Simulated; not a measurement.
Consider Li₂O (slab).

The calculation's input:

```
crystal:
  lattice:
    - [6.5417290969, 0.0, 0.0]
    - [-3.2708645484, 5.6653035826, 0.0]
    - [0.0, 0.0, 22.6766243012]
  atoms:
    - { symbol: Li, position: [0.5, 0.5, 0.3527861949] }
    - { symbol: Li, position: [0.5, 0.0, 0.3527861949] }
    - { symbol: Li, position: [0.0, 0.5, 0.3527861949] }
    - { symbol: Li, position: [0.0, 0.0, 0.3527861949] }
    - { symbol: O, position: [0.3333333333, 0.1666666667, 0.3822289559] }
    - { symbol: O, position: [0.3333333333, 0.6666666667, 0.3822289559] }
    - { symbol: O, position: [0.8333333333, 0.1666666667, 0.3822289559] }
    - { symbol: O, position: [0.8333333333, 0.6666666667, 0.3822289559] }
    - { symbol: Li, position: [0.6666666667, 0.3333333333, 0.4116717169] }
    - { symbol: Li, position: [0.6666666667, 0.8333333333, 0.4116717169] }
    - { symbol: Li, position: [0.1666666667, 0.3333333333, 0.4116717169] }
    - { symbol: Li, position: [0.1666666667, 0.8333333333, 0.4116717169] }
    - { symbol: Li, position: [0.8333333333, 0.6666666667, 0.470557239] }
    - { symbol: Li, position: [0.8333333333, 0.1666666667, 0.470557239] }
    - { symbol: Li, position: [0.3333333333, 0.6666666667, 0.470557239] }
    - { symbol: Li, position: [0.3333333333, 0.1666666667, 0.470557239] }
    - { symbol: O, position: [0.6666666667, 0.3333333333, 0.5] }
    - { symbol: O, position: [0.6666666667, 0.8333333333, 0.5] }
    - { symbol: O, position: [0.1666666667, 0.3333333333, 0.5] }
    - { symbol: O, position: [0.1666666667, 0.8333333333, 0.5] }
    - { symbol: Li, position: [0.0, 0.5, 0.529442761] }
    - { symbol: Li, position: [0.0, 0.0, 0.529442761] }
    - { symbol: Li, position: [0.5, 0.5, 0.529442761] }
    - { symbol: Li, position: [0.5, 0.0, 0.529442761] }
    - { symbol: Li, position: [0.1666666667, 0.8333333333, 0.5883282831] }
    - { symbol: Li, position: [0.1666666667, 0.3333333333, 0.5883282831] }
    - { symbol: Li, position: [0.6666666667, 0.8333333333, 0.5883282831] }
    - { symbol: Li, position: [0.6666666667, 0.3333333333, 0.5883282831] }
    - { symbol: O, position: [0.0, 0.5, 0.6177710441] }
    - { symbol: O, position: [0.0, 0.0, 0.6177710441] }
    - { symbol: O, position: [0.5, 0.5, 0.6177710441] }
    - { symbol: O, position: [0.5, 0.0, 0.6177710441] }
    - { symbol: Li, position: [0.3333333333, 0.6666666667, 0.6472138051] }
    - { symbol: Li, position: [0.3333333333, 0.1666666667, 0.6472138051] }
    - { symbol: Li, position: [0.8333333333, 0.6666666667, 0.6472138051] }
    - { symbol: Li, position: [0.8333333333, 0.1666666667, 0.6472138051] }
basis:
  ecutwfc: 420
kpoints:
  mp_grid: { grid: [3, 3, 1] }
hamiltonian:
  xc: pbe
scf:
  occupations: { method: gaussian, width: 0.05 }
output:
  forces: true
  eigenvalues: true
  write_density: true
  write_potential: true
  elf: true
  volumetric_format: npy
relax:
  adjacent_minimum: "off"
  f_tol: 0.03
  max_steps: 70
  constraints: [{ sites: [0, 1, 2, 3, 4, 5, 6, 7, 8, 9, 10, 11, 12, 13, 14, 15] }]
efield:
  axis: 3
  dipole_correction: true
  ramp_width: 0.04
```

Command:

```sh
dft run input.yaml --threads 4 --pin off --max-ram 12288MiB --backend cpu --events-out ev --progress --plain --runs-dir out
```

Level of theory: DFT PBE, scalar-relativistic, plane waves, PAW.

> What can the converged valence pseudo-density and electron localisation function tell about the bonding?

Li–O (2.00 Å): ρ is about 0.36 e/Å³ halfway; the ELF peaks at about 0.85 in the valence shell of O, 0.7 Å from its nucleus, and falls to about 0.05 next to Li: a closed-shell, largely ionic contact.

> Metal or insulator at this level of theory?

It is gapped, with a Kohn–Sham gap of 2.7 eV at the computed k-points, an upper bound to the gap of this method.

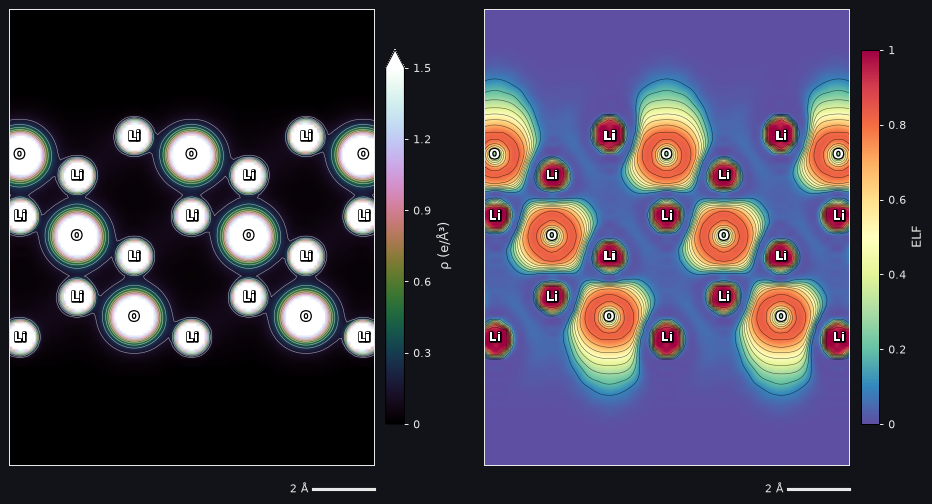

Computed valence pseudo-density and electron localisation function on the (110) plane of the calculation cell, a cut from vacuum to vacuum, in this order. 

In a PAW calculation such maps are meaningful between the atoms, not at the nuclei.

A run of the PBE relaxation behind this (36 atoms in its input) needed 22 s of wall time on 4 threads of Arm Neoverse V2, with a peak memory of 1.4 GiB. The host was shared with other jobs. The program was a development build.
